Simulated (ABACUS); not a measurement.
# TiC: geometry relaxation (part 3 of 3)

TiC (Fm-3m, 2 atoms in the cell); Kohn-Sham DFT of a periodic cell, BLYP, GBRV ultrasoft 1.5 PBE, no spin polarisation (ABACUS 3.10.1); cutoff 544.23 eV, 9×9×9 k-mesh, fermi-dirac of 0.05 eV. The structure derives from a Materials Project entry.

Geometry of the input (Å; fractional positions):
```
0.0000  2.1657  2.1657
2.1657  0.0000  2.1657
2.1657  2.1657  0.0000
Ti 0.0000  0.0000  0.0000
C  0.5000  0.5000  0.5000
```

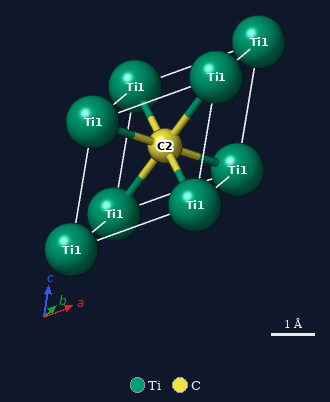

The geometry at step 2 of the log (ball-and-stick view of the cell of the calculation, seen slightly off an axis; atoms are numbered from 1 in the order of the input).

### The program's output, continued
```
----------------------------------------------------------------
 TOTAL-STRESS (KBAR)
----------------------------------------------------------------
        86.8485317823        -0.0000000000        -0.0000000000
         0.0000000000        86.8485317823        -0.0000000000
         0.0000000000         0.0000000000        86.8485317823
----------------------------------------------------------------
 TOTAL-PRESSURE: 86.848532 KBAR

 Largest gradient in force is 0.000000 eV/A.
 Threshold is 0.020000 eV/A.

 Largest gradient in stress is 86.848532 kbar.
 Threshold is 0.500000 kbar.

 Relaxation is not converged yet!
DIRECT COORDINATES
    atom                   x                   y                   z     mag                  vx                  vy                  vz
taud_Ti1            0.0000000000        0.0000000000        0.0000000000  0.0000        0.0000000000        0.0000000000        0.0000000000
taud_C1            0.5000000000        0.5000000000        0.5000000000  0.0000        0.0000000000        0.0000000000        0.0000000000

                          Volume (Bohr^3) = 148.736689
                             Volume (A^3) = 22.040477

 Lattice vectors: (Cartesian coordinate: in unit of a_0)
            +0.000000           +2.225344           +2.225344
            +2.225344           +0.000000           +2.225344
            +2.225344           +2.225344           +0.000000
 Reciprocal vectors: (Cartesian coordinate: in unit of 2 pi/a_0)
            -0.224684           +0.224684           +0.224684
            +0.224684           -0.224684           +0.224684
            +0.224684           +0.224684           -0.224684

 -------------------------------------------
 STEP OF RELAXATION : 2
 -------------------------------------------

[... set-up of the moved cell ...]

 PW ALGORITHM --------------- ION=   2  ELEC=   1--------------------------------
 Notice: Threshold on eigenvalues was too large.
 hsover_error=0.160000 > DRHO=0.001475
 Origin diag ethr = 0.010000
 New diag ethr = 0.000009

 Density error is 0.000827736988
                          Error Threshold = 0.000009219176
----------------------------------------------------------
     Energy           Rydberg                 eV
----------------------------------------------------------
 E_KohnSham     -130.6350115188      -1777.3805149516
 E_Harris       -130.6858130527      -1778.0717052796
 E_Fermi        1.0176978821         13.8464900387
----------------------------------------------------------

[... 5 further cycles ...]
 PW ALGORITHM --------------- ION=   2  ELEC=   7--------------------------------

 Density error is 0.000000000063
                          Error Threshold = 0.000000000196
----------------------------------------------------------
     Energy           Rydberg                 eV
----------------------------------------------------------
 E_KohnSham     -130.6352361276      -1777.3835709103
 E_KS(sigma->0) -130.6351526585      -1777.3824352549
 E_Harris       -130.6351863611      -1777.3828938035
 E_band         -9.2105704826        -125.3162403942
 E_one_elec     -33.6534262246       -457.8783538777
 E_Hartree      24.0727714879        327.5268588871
 E_xc           -21.3951614949       -291.0961059605
 E_Ewald        -99.6592529577       -1355.9336986484
 E_entropy(-TS) -0.0001669382        -0.0022713108
 E_descf        0.0000000000         0.0000000000
 E_exx          0.0000000000         0.0000000000
 E_Fermi        1.0133423650         13.7872301894
----------------------------------------------------------

 charge density convergence is achieved
 final etot is -1777.38357091033 eV
 EFERMI = 13.78723018937 eV

 STATE ENERGY(eV) AND OCCUPATIONS    NSPIN == 1
[... levels at 9 further k points ...]

------------------------------------------------------------------------------------------
 TOTAL-FORCE (eV/Angstrom)
------------------------------------------------------------------------------------------
                       Ti1         0.0000000000         0.0000000000         0.0000000000
                        C1         0.0000000000         0.0000000000         0.0000000000
------------------------------------------------------------------------------------------

----------------------------------------------------------------
 TOTAL-STRESS (KBAR)
----------------------------------------------------------------
       -97.8414932950         0.0000000000         0.0000000000
         0.0000000000       -97.8414932950         0.0000000000
        -0.0000000000        -0.0000000000       -97.8414932950
----------------------------------------------------------------
 TOTAL-PRESSURE: -97.841493 KBAR

 Largest gradient in force is 0.000000 eV/A.
 Threshold is 0.020000 eV/A.

 Largest gradient in stress is 97.841493 kbar.
 Threshold is 0.500000 kbar.

 Relaxation is not converged yet!
DIRECT COORDINATES
    atom                   x                   y                   z     mag                  vx                  vy                  vz
taud_Ti1            0.0000000000        0.0000000000        0.0000000000  0.0000        0.0000000000        0.0000000000        0.0000000000
taud_C1            0.5000000000        0.5000000000        0.5000000000  0.0000        0.0000000000        0.0000000000        0.0000000000

                          Volume (Bohr^3) = 142.025584
                             Volume (A^3) = 21.045995

 Lattice vectors: (Cartesian coordinate: in unit of a_0)
            +0.000000           +2.191358           +2.191358
            +2.191358           +0.000000           +2.191358
            +2.191358           +2.191358           +0.000000
 Reciprocal vectors: (Cartesian coordinate: in unit of 2 pi/a_0)
            -0.228169           +0.228169           +0.228169
            +0.228169           -0.228169           +0.228169
            +0.228169           +0.228169           -0.228169

 -------------------------------------------
 STEP OF RELAXATION : 3
 -------------------------------------------

[... set-up of the moved cell ...]

 PW ALGORITHM --------------- ION=   3  ELEC=   1--------------------------------
 Notice: Threshold on eigenvalues was too large.
 hsover_error=0.160000 > DRHO=0.002131
 Origin diag ethr = 0.010000
 New diag ethr = 0.000013

 Density error is 0.001968728622
                          Error Threshold = 0.000013317145
----------------------------------------------------------
     Energy           Rydberg                 eV
----------------------------------------------------------
 E_KohnSham     -130.6370600904      -1777.4083871981
 E_Harris       -130.5615892744      -1776.3815540675
 E_Fermi        1.0623685126         14.4542651476
----------------------------------------------------------

[... 5 further cycles ...]
 PW ALGORITHM --------------- ION=   3  ELEC=   7--------------------------------

 Density error is 0.000000000031
                          Error Threshold = 0.000000000405
----------------------------------------------------------
     Energy           Rydberg                 eV
----------------------------------------------------------
 E_KohnSham     -130.6375773656      -1777.4154250882
 E_KS(sigma->0) -130.6374935778      -1777.4142850958
 E_Harris       -130.6376018269      -1777.4157579014
 E_band         -8.3061835029        -113.0114242726
 E_one_elec     -31.4267578015       -427.5829757666
 E_Hartree      23.4572737676        319.1525827848
 E_xc           -21.4630422912       -292.0196715751
 E_Ewald        -101.2048834647      -1376.9630805466
 E_entropy(-TS) -0.0001675757        -0.0022799848
 E_descf        0.0000000000         0.0000000000
 E_exx          0.0000000000         0.0000000000
 E_Fermi        1.0692583485         14.5480061734
----------------------------------------------------------

 charge density convergence is achieved
 final etot is -1777.41542508823 eV
 EFERMI = 14.54800617344 eV

 STATE ENERGY(eV) AND OCCUPATIONS    NSPIN == 1
[... levels at 9 further k points ...]

------------------------------------------------------------------------------------------
 TOTAL-FORCE (eV/Angstrom)
------------------------------------------------------------------------------------------
                       Ti1         0.0000000000         0.0000000000         0.0000000000
                        C1         0.0000000000         0.0000000000         0.0000000000
------------------------------------------------------------------------------------------

----------------------------------------------------------------
 TOTAL-STRESS (KBAR)
----------------------------------------------------------------
        -0.8817227173        -0.0000000000         0.0000000000
         0.0000000000        -0.8817227173        -0.0000000000
        -0.0000000000        -0.0000000000        -0.8817227173
----------------------------------------------------------------
 TOTAL-PRESSURE: -0.881723 KBAR

 Largest gradient in force is 0.000000 eV/A.
 Threshold is 0.020000 eV/A.

 Largest gradient in stress is 0.881723 kbar.
 Threshold is 0.500000 kbar.

 Relaxation is not converged yet!
DIRECT COORDINATES
    atom                   x                   y                   z     mag                  vx                  vy                  vz
taud_Ti1            0.0000000000        0.0000000000        0.0000000000  0.0000        0.0000000000        0.0000000000        0.0000000000
taud_C1            0.5000000000        0.5000000000        0.5000000000  0.0000        0.0000000000        0.0000000000        0.0000000000

                          Volume (Bohr^3) = 142.025584
                             Volume (A^3) = 21.045995

 Lattice vectors: (Cartesian coordinate: in unit of a_0)
            +0.000000           +2.191358           +2.191358
            +2.191358           -0.000000           +2.191358
            +2.191358           +2.191358           +0.000000
 Reciprocal vectors: (Cartesian coordinate: in unit of 2 pi/a_0)
            -0.228169           +0.228169           +0.228169
            +0.228169           -0.228169           +0.228169
            +0.228169           +0.228169           -0.228169

 -------------------------------------------
 STEP OF RELAXATION : 4
 -------------------------------------------

[... set-up of the moved cell ...]

 PW ALGORITHM --------------- ION=   4  ELEC=   1--------------------------------
 Notice: Threshold on eigenvalues was too large.
 hsover_error=0.160000 > DRHO=0.000238
 Origin diag ethr = 0.010000
 New diag ethr = 0.000001

 Density error is 0.000244305592
                          Error Threshold = 0.000001489840
----------------------------------------------------------
     Energy           Rydberg                 eV
----------------------------------------------------------
 E_KohnSham     -130.6375181108      -1777.4146188852
 E_Harris       -130.6635272087      -1777.7684908159
 E_Fermi        1.0717312167         14.5816512716
----------------------------------------------------------

[... 4 further cycles ...]
 PW ALGORITHM --------------- ION=   4  ELEC=   6--------------------------------

 Density error is 0.000000009913
                          Error Threshold = 0.000000000374
----------------------------------------------------------
     Energy           Rydberg                 eV
----------------------------------------------------------
 E_KohnSham     -130.6375773592      -1777.4154250006
 E_KS(sigma->0) -130.6374935511      -1777.4142847326
 E_Harris       -130.6371794503      -1777.4100111724
 E_band         -8.3062095161        -113.0117782008
 E_one_elec     -31.4271445440       -427.5882376683
 E_Hartree      23.4576936668        319.1582958069
 E_xc           -21.4630753635       -292.0201215471
 E_Ewald        -101.2048835022      -1376.9630810561
 E_entropy(-TS) -0.0001676162        -0.0022805361
 E_descf        0.0000000000         0.0000000000
 E_exx          0.0000000000         0.0000000000
 E_Fermi        1.0692639465         14.5480823382
----------------------------------------------------------

 charge density convergence is achieved
 final etot is -1777.41542500061 eV
 EFERMI = 14.54808233818 eV

 STATE ENERGY(eV) AND OCCUPATIONS    NSPIN == 1
 1/9 kpoint (Cartesian) = 0.00000 0.00000 0.00000 (561 pws)
       1     -42.107377       0.002743
       2     -18.185849       0.002743
       3     -18.185849       0.002743
       4     -18.185849       0.002743
       5       2.447253       0.002743
       6      15.252282       0.000000
       7      15.252282       0.000000
       8      15.252282       0.000000
       9      16.145397       0.000000
      10      16.145397       0.000000
      11      16.155689       0.000000
      12      16.155689       0.000000

 2/9 kpoint (Cartesian) = 0.02535 0.02535 0.02535 (576 pws)
       1     -42.100208       0.021948
       2     -18.237608       0.021948
       3     -18.190818       0.021948
       4     -18.190818       0.021948
       5       2.708403       0.021948
       6      14.193541       0.021930
       7      14.446272       0.019414
       8      14.446272       0.019414
       9      15.581868       0.000000
      10      15.581868       0.000000
      11      16.636634       0.000000
      12      17.897307       0.000000

 3/9 kpoint (Cartesian) = 0.05070 0.05070 0.05070 (582 pws)
       1     -42.082008       0.021948
       2     -18.366748       0.021948
       3     -18.203358       0.021948
       4     -18.203358       0.021948
       5       3.441189       0.021948
       6      12.433721       0.021948
       7      13.181649       0.021948
       8      13.181649       0.021948
       9      16.072612       0.000000
      10      16.072612       0.000000
      11      17.135869       0.000000
      12      19.674788       0.000000

 4/9 kpoint (Cartesian) = 0.07606 0.07606 0.07606 (589 pws)
       1     -42.061229       0.021948
       2     -18.510435       0.021948
       3     -18.217549       0.021948
       4     -18.217549       0.021948
       5       4.491177       0.021948
       6      10.646659       0.021948
       7      12.286313       0.021948
       8      12.286313       0.021948
       9      16.724571       0.000000
      10      16.724571       0.000000
      11      17.707171       0.000000
      12      21.201291       0.000000

 5/9 kpoint (Cartesian) = 0.10141 0.10141 0.10141 (592 pws)
       1     -42.047619       0.021948
       2     -18.602507       0.021948
       3     -18.226774       0.021948
       4     -18.226774       0.021948
       5       5.492619       0.021948
       6       9.282453       0.021948
       7      11.826241       0.021948
       8      11.826241       0.021948
       9      17.208536       0.000000
      10      17.208536       0.000000
      11      18.296238       0.000000
      12      22.142740       0.000000

 6/9 kpoint (Cartesian) = 0.00000 0.00000 0.05070 (569 pws)
       1     -42.097821       0.016461
       2     -18.233623       0.016461
       3     -18.202973       0.016461
       4     -18.202973       0.016461
       5       2.786219       0.016461
       6      13.580674       0.016461
       7      14.654564       0.001749
       8      14.654564       0.001749
       9      14.958626       0.000004
      10      16.245059       0.000000
      11      17.016884       0.000000
      12      17.016884       0.000000

[... levels at 3 further k points ...]

------------------------------------------------------------------------------------------
 TOTAL-FORCE (eV/Angstrom)
------------------------------------------------------------------------------------------
                       Ti1         0.0000000000         0.0000000000         0.0000000000
                        C1         0.0000000000         0.0000000000         0.0000000000
------------------------------------------------------------------------------------------

----------------------------------------------------------------
 TOTAL-STRESS (KBAR)
----------------------------------------------------------------
        -0.4123874222         0.0000000000        -0.0000000000
         0.0000000000        -0.4123874222         0.0000000000
         0.0000000000        -0.0000000000        -0.4123874222
----------------------------------------------------------------
 TOTAL-PRESSURE: -0.412387 KBAR

 Largest gradient in force is 0.000000 eV/A.
 Threshold is 0.020000 eV/A.

 Largest gradient in stress is 0.412387 kbar.
 Threshold is 0.500000 kbar.

 Relaxation is converged!

 --------------------------------------------
 !FINAL_ETOT_IS -1777.4154250006124585 eV
 --------------------------------------------
```

### Trajectory as extended XYZ (Å, eV, eV/Å), 4 frames, from step=0 to step=3
```
2
Lattice="0.0000 2.1657 2.1657 2.1657 0.0000 2.1657 2.1657 2.1657 0.0000" Properties=species:S:1:pos:R:3:forces:R:3 step=0 energy=-1777.39643 pressure_GPa=8.68
Ti    0.0000    0.0000    0.0000    0.0000   0.0000   0.0000
C     2.1657    2.1657    2.1657    0.0000   0.0000   0.0000
2
Lattice="0.0000 2.2253 2.2253 2.2253 0.0000 2.2253 2.2253 2.2253 0.0000" Properties=species:S:1:pos:R:3:forces:R:3 step=1 energy=-1777.38357 pressure_GPa=-9.78
Ti    0.0000    0.0000    0.0000    0.0000   0.0000   0.0000
C     2.2253    2.2253    2.2253    0.0000   0.0000   0.0000
2
Lattice="0.0000 2.1914 2.1914 2.1914 0.0000 2.1914 2.1914 2.1914 0.0000" Properties=species:S:1:pos:R:3:forces:R:3 step=2 energy=-1777.41543 pressure_GPa=-0.09
Ti    0.0000    0.0000    0.0000    0.0000   0.0000   0.0000
C     2.1914    2.1914    2.1914    0.0000   0.0000   0.0000
2
Lattice="0.0000 2.1914 2.1914 2.1914 -0.0000 2.1914 2.1914 2.1914 0.0000" Properties=species:S:1:pos:R:3:forces:R:3 step=3 energy=-1777.41543 pressure_GPa=-0.04
Ti    0.0000    0.0000    0.0000    0.0000   0.0000   0.0000
C     2.1914    2.1914    2.1914    0.0000   0.0000   0.0000
```

### Summary

```csv
quantity,value
outcome,converged
space group (tolerance 0.01 Å),Fm-3m (225)
electrons treated,16
free energy,−1777.4154 eV
Fermi energy,14.548 eV
gap on the k-point mesh,none (metallic)
pressure,−0.04 GPa
final volume,21.05 Å³
largest force (length of the vector) at the end,under 0.001 eV/Å
final cell,"a = 3.099 Å, b = 3.099 Å, c = 3.099 Å, α = 60.00°, β = 60.00°, γ = 60.00°"
hardware,"4 threads of Intel Xeon (Sapphire Rapids), 16 GiB of memory available, shared host"
wall time,21 s (CPU time 81 s)
peak memory,0.44 GiB
```
